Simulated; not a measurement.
## Run report: TaS2, band-structure calculation (part 1 of 2)

The run: band-structure calculation of TaS2 (P6₃/mmc, 6 atoms in the cell). Method and program: DFT, PBE, all-electron LAPW, scalar-relativistic, no spin polarisation.

The structure derives from an entry of the Crystallography Open Database. Figures and captions count atoms from 1; the log counts them from 0 in places.

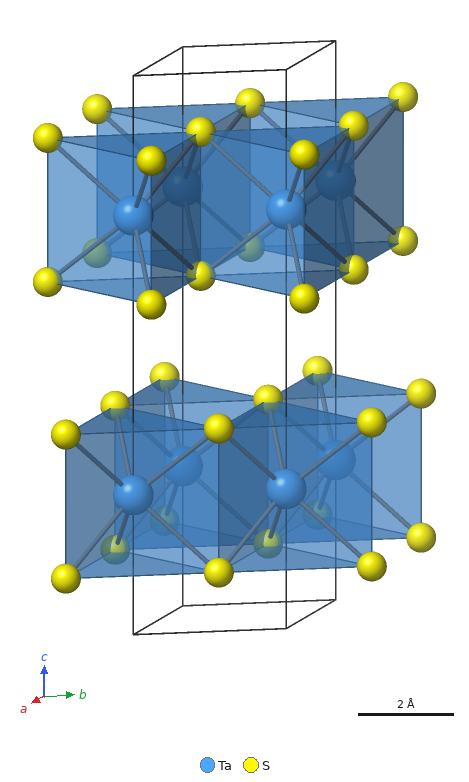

Figure 1. The structure (polyhedral view of the cell of the calculation, seen slightly off an axis; polyhedra are completed across the faces of the cell).

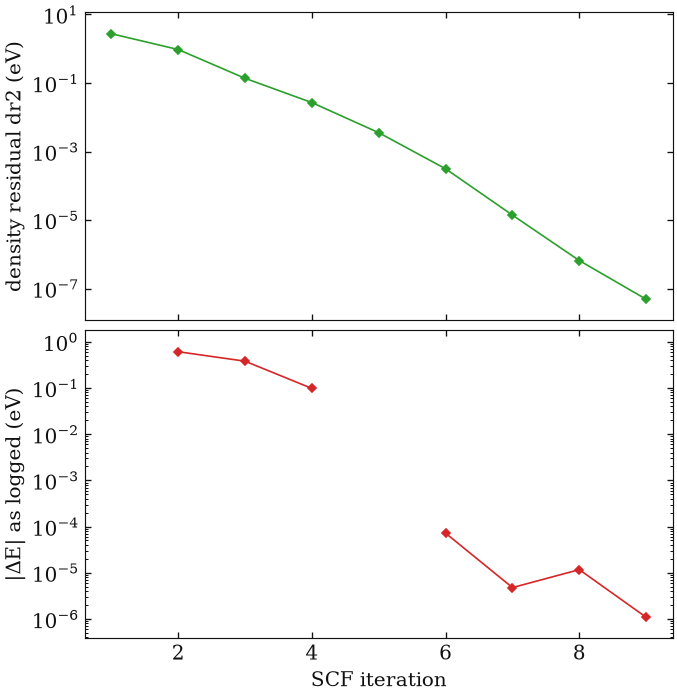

Figure 2. Convergence of the self-consistent field: density residual dr2 and size of the energy change against the SCF iteration. The residual falls at every step.

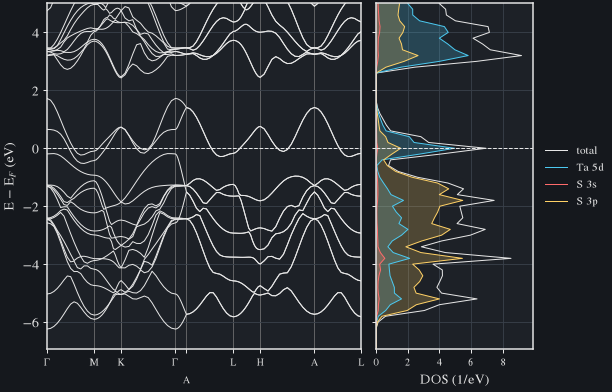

Figure 3. Band structure along Γ–M–K–Γ–A–L–H–A–L and density of states (projected on atomic shells), with energies from the Fermi level. Bands cross the Fermi level: a metal at this level of theory.

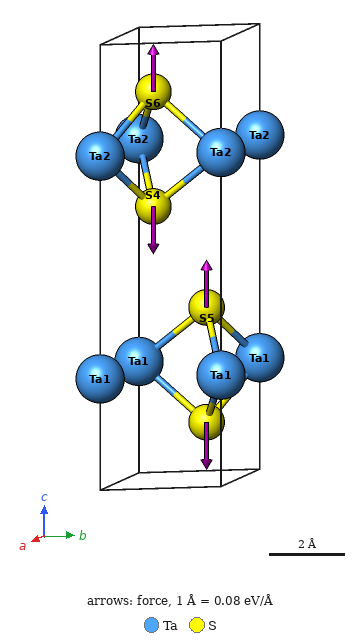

Figure 4. Forces on the atoms as pink arrows (ball-and-stick view of the cell of the calculation, seen slightly off an axis; atoms are numbered from 1 in the order of the input). The largest act on all 4 S atoms (0.10 eV/Å). The geometry is not a stationary point of this energy.

These pictures come from the run below.

Input:
```yaml
crystal:
  lattice:
    - [3.3140007846, 0.0, 0.0]
    - [-1.6570003923, 2.8700088676, 0.0]
    - [0.0, 0.0, 12.097]
  atoms:
    - { symbol: Ta, position: [0.0, 0.0, 0.25] }
    - { symbol: Ta, position: [0.0, 0.0, 0.75] }
    - { symbol: S, position: [0.3333333333, 0.6666666667, 0.1212] }
    - { symbol: S, position: [0.6666666667, 0.3333333333, 0.6212] }
    - { symbol: S, position: [0.3333333333, 0.6666666667, 0.3788] }
    - { symbol: S, position: [0.6666666667, 0.3333333333, 0.8788] }
kpoints:
  mp_grid: { grid: [7, 7, 2] }
  band_path:
    path:
      - [0.0, 0.0, 0.0]
      - [0.5, 0.0, 0.0]
      - [0.3333333333, 0.3333333333, 0.0]
      - [0.0, 0.0, 0.0]
      - [0.0, 0.0, 0.5]
      - [0.5, 0.0, 0.5]
      - [0.3333333333, 0.3333333333, 0.5]
      - [0.0, 0.0, 0.5]
      - [0.5, 0.0, 0.5]
    npoints: 14
scf:
  occupations: { method: fermi_dirac, width: 0.01 }
hamiltonian:
  xc: pbe
  pseudopotentials: { kind: all_electron, lapw: { basis_error: 0.0005 } }
output:
  forces: true
  stress: true
  eigenvalues: true
  populations: true
  dos: { projected: true, de: 0.2, e_range: [-14, 8] }
```

Launched with:
```bash
dft run input.yaml --threads 2 --pin off --max-ram 8192MiB --backend cpu --events-out ev --progress --plain --runs-dir out
```

Log:
```
Ta: projections on atomic orbitals take those of the free atom 1s2 2s2 2p6 3s2 3p6 3d10 4s2 4p6 4d10 4f14 5s2 5p6 5d3 6s2, of charge +0.00 (hamiltonian.pseudopotentials.projection_atoms)
S: projections on atomic orbitals take those of the free atom 1s2 2s2 2p6 3s2 3p4, of charge +0.00 (hamiltonian.pseudopotentials.projection_atoms)
LAPW: plane waves up to 8.780 Å⁻¹, error target 5.0e-4 eV per atom; small_component_spin mean_spin; S in spheres of 1.057 Å, 14 of its electrons in bands, Dirac shells []; Ta in spheres of 1.410 Å, 43 of its electrons in bands, Dirac shells [] (how accurate: hamiltonian.pseudopotentials.lapw.basis_error, Limitations)
Engine: dft, x86_64-unknown-linux-gnu
Pseudopotentials: kind: all_electron
Pseudopotential: Ta, LAPW, valence charge 43, lapw/all_electron/scalar/gaussian/Ta, Koelling and Harmon's equation, gaussian nucleus
Pseudopotential: S, LAPW, valence charge 14, lapw/all_electron/scalar/gaussian/S, Koelling and Harmon's equation, gaussian nucleus
Functional definition: PBE
  parameter kappa = 0.804
  parameter beta = 0.06672455060314922
  exchange = pbe_x(kappa = kappa, mu = beta*pi^2/3)
  correlation = pbe_c(beta = beta)
Crystal: 6 atoms, lattice volume = 115.057 Å³
Basis set: ecut = 293.67935040717845 eV, 1329 PW (Γ), exchange–correlation at level 2
Bands: 86, of which v1, the nominal top of the filled ones, is band 71 counted from 1 (70 counted from 0)
Symmetry: 24 space group operations
Space group: P63/mmc (ITA 194), of the structure as read, at distance tolerance 4.9e-5 Å
k-points: 16 of 98
Non-local potential: Ta, projectors of the file, none
Non-local potential: S, projectors of the file, none
Initial density: superposition of atomic densities (chi_scale 0.1, normalization cell, long waves kept (reshape's long-wave potential 0.26 eV rms))
Initial wavefunctions: plane waves of lowest kinetic energy (no species holds an atomic orbital)
Functional: x = pbe(κ = 0.804, μ = 0.2195149727645171), c = pbe(β = 0.06672455060314922)
iter 1 solved again at ethr=1.93e-3 eV; its pass at ethr=1.00e-1 eV (dr2=2.73e0 eV) is discarded
SCF iter   1: F=—  HF=-892596.285734 eV  |F-HF|=—  |Δ(HF+E_count)|=         —  Δρ=4.31e-2  dr2=2.74e0  ethr=1.93e-3  ⟨swp⟩=2.1  Hψ=8852  notcnv=0
preconditioner: auto → LDOS  [metal: Δε(μ)=0.025 eV  Ē_g=16.840 eV  σ=0.010 eV  W_gap=0.46  n_scr=52 (ndim 8)  ℏωp=27.3 eV  f_vac=0.123  D(μ)=4.23/eV (n_scr^D=38)  β→1.0]
SCF iter   2: F=—  HF=-892595.676978 eV  |F-HF|=—  |Δ(HF+E_count)|=   6.09e-1  Δρ=2.51e-2  dr2=9.47e-1  ethr=1.93e-3  ⟨swp⟩=3.1  Hψ=4539  notcnv=0
SCF iter   3: F=—  HF=-892595.296978 eV  |F-HF|=—  |Δ(HF+E_count)|=   3.80e-1  Δρ=8.33e-3  dr2=1.37e-1  ethr=6.67e-4  ⟨swp⟩=3.0  Hψ=4623  notcnv=0
SCF iter   4: F=—  HF=-892595.199252 eV  |F-HF|=—  |Δ(HF+E_count)|=   9.77e-2  Δρ=4.12e-3  dr2=2.68e-2  ethr=9.64e-5  ⟨swp⟩=2.0  Hψ=4128  notcnv=0
SCF iter   5: F=—  HF=-892595.183202 eV  |F-HF|=—  |Δ(HF+E_count)|=         —  Δρ=1.29e-3  dr2=3.55e-3  ethr=1.89e-5  ⟨swp⟩=2.2  Hψ=4131  notcnv=0
the basis was enlarged: its passes take 1.9 MiB over the memory plan, 2 of 2 planned eigensolver slots
iter 6 solved again at ethr=2.22e-7 eV; its pass at ethr=2.50e-6 eV (dr2=3.15e-4 eV) is discarded
SCF iter   6: F=—  HF=-892595.183274 eV  |F-HF|=—  |Δ(HF+E_count)|=   7.19e-5  Δρ=3.75e-4  dr2=3.14e-4  ethr=2.22e-7  ⟨swp⟩=2.0  Hψ=6790  notcnv=0
SCF iter   7: F=—  HF=-892595.183269 eV  |F-HF|=—  |Δ(HF+E_count)|=   4.78e-6  Δρ=1.35e-4  dr2=1.40e-5  ethr=2.21e-7  ⟨swp⟩=2.0  Hψ=3886  notcnv=0
SCF iter   8: F=—  HF=-892595.183281 eV  |F-HF|=—  |Δ(HF+E_count)|=   1.17e-5  Δρ=3.61e-5  dr2=6.61e-7  ethr=9.83e-9  ⟨swp⟩=2.8  Hψ=3928  notcnv=0
SCF iter   9: F=-892595.183282 eV  HF=-892595.183282 eV  |F-HF|=1.75e-8  |Δ(HF+E_count)|=   1.09e-6  Δρ=8.58e-6  dr2=4.92e-8  ethr=4.65e-10  ⟨swp⟩=3.0  Hψ=3957  notcnv=0
SCF 1 converged in 9 iterations: F = -892595.183282 eV  dr2 = 4.92e-8
NSCF: frozen V_eff on 113 k-points
SCF converged after 9 iterations
Free energy (F): -892595.183282 eV
Harris-Foulkes:  -892595.183282 eV  (|F-HF|=1.75e-8)
Internal energy: -892595.181518 eV  (E = F + TS)
E sigma→0 (E₀):  -892595.182400 eV
Entropy (-TS):   -0.001763 eV (-0.294 meV/atom)
Fermi energy:    12.254722 eV
--- Per-component energies (eV) ---
  E_band       = -13988.975554
  E_kinetic    = 991520.673486
  E_xc         = -20040.388610
  E_electrostatic = -1864075.466394  (all electrons and nuclei)
  E_smearing   = -0.001763  (= −TS)
  E_closure    = 0.000000  (closes the sum)
  E_atoms      = -892553.068878  (free atoms, spherical and without spin; not in F)
  Σ components = -892595.183282   (vs F -892595.183282, Δ=0.00e0)
  Basis errors (estimates in eV, not in F): energy 2.5e-4 per atom: plane waves 2.3e-4 (1.3e-4 summed), levels above the bands 0.0e0, relativity 1.7e-8, radial functions 2.3e-5, core shells 2.0e-8; eigenvalues (radial functions only) 5.4e-7; not estimated: angular momenta, meshes, grids; target (lapw.basis_error) 5.0e-4; muffin-tin radii S 1.057 Å, Ta 1.410 Å
--- Forces (eV/Å), atoms counted from 1 ---
  atom   1  Ta     0.00000000    -0.00000000     0.00000000
  atom   2  Ta     0.00000000     0.00000000    -0.00000000
  atom   3  S     -0.00000000     0.00000000    -0.10435152
  atom   4  S     -0.00000000    -0.00000000    -0.10435152
  atom   5  S     -0.00000000     0.00000000     0.10435152
  atom   6  S     -0.00000000    -0.00000000     0.10435152
  max |Σ_I F_I| component: 1.27e-17 eV/Å
--- Stress (GPa, compression-positive) ---
        2.894760       0.000000      -0.000000
        0.000000       2.894760       0.000000
       -0.000000       0.000000       3.590585
  P = ⅓ Tr σ = 3.1267 GPa (31.267 kbar)
--- Band table (eV; the first three rows and the last of 16) ---
  k-point 0: bands = ["-383.0294", "-383.0294", "-383.0294", "-383.0294", "-383.0124", "-383.0124", "-204.5880", "-204.5880", "-204.5880", "-204.5880", "-204.5754", "-204.5754", "-204.5690", "-204.5690", "-204.5690", "-204.5690", "-192.8044", "-192.8044", "-192.8044", "-192.8044", "-137.5867", "-137.5867", "-137.5867", "-137.5867", "-137.5867", "-137.5867", "-137.5867", "-137.5867", "-137.5590", "-137.5589", "-137.5589", "-137.5589", "-55.6291", "-55.6291", "-22.1698", "-22.1696", "-22.0368", "-22.0368", "-22.0368", "-22.0368", "-7.4911", "-7.4911", "-7.4587", "-7.4587", "-7.4579", "-7.4579", "-7.4579", "-7.4579", "-7.4577", "-7.4577", "-7.4453", "-7.4453", "-7.4453", "-7.4453", "-1.9855", "-1.7111", "-0.5230", "-0.0206", "6.0152", "7.2250", "9.6806", "9.8028", "9.8028", "9.8429", "9.8429", "10.9460", "10.9460", "10.9829", "10.9829", "12.0595", "12.9055", "13.9730", "15.4588", "15.4588", "15.5954", "15.5954", "15.6730", "15.6730", "15.7144", "15.7144", "17.0066", "17.2936", "20.1832", "20.6727", "21.8271", "22.4916"]
```

Time and hardware: the run behind this (6 atoms in its input) took 42 s of wall time on 2 threads of Intel Xeon 6975P-C (Granite Rapids), with a peak memory of 0.71 GiB. The host was shared with other jobs. The program was a development build.
